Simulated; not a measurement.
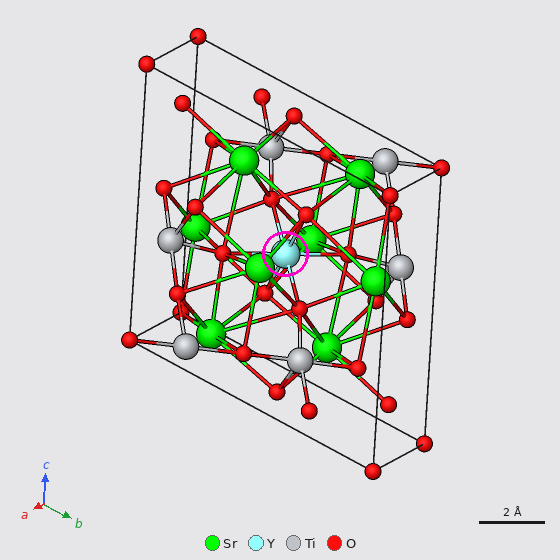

Ball-and-stick representation of a periodic structure, projected slightly off an axis. The lines enclose the supercell; boundary atoms appear with their images. The host is SrTiO$_{3}$, in a cell of 35 sites, and the cell is neutral. A ring marks the defect's site.

> Name the defect and give its surroundings.

Yttrium on a titanium site (a substitutional impurity). It is bonded to six O in an octahedral arrangement at about 2.1 Å.

Electronic-structure method: DFT PBEsol, scalar-relativistic, plane waves, PAW. Parameters: plane-wave cutoff 420 eV, a 3×3×3 mesh of k-points, Gaussian smearing of 0.02 eV, collinear spins.

> Is there a net moment in the defective cell?

No net moment in this solution.

The atoms were relaxed in the host's cell with DFT PBEsol, scalar-relativistic, plane waves, PAW.

Time and hardware: the PBEsol relaxation behind this (35 atoms in its input) took 3.4 min on 8 threads of Arm Neoverse V1, with a peak memory of 2.7 GiB. The machine was shared, so the time is rough. The program was a development build.
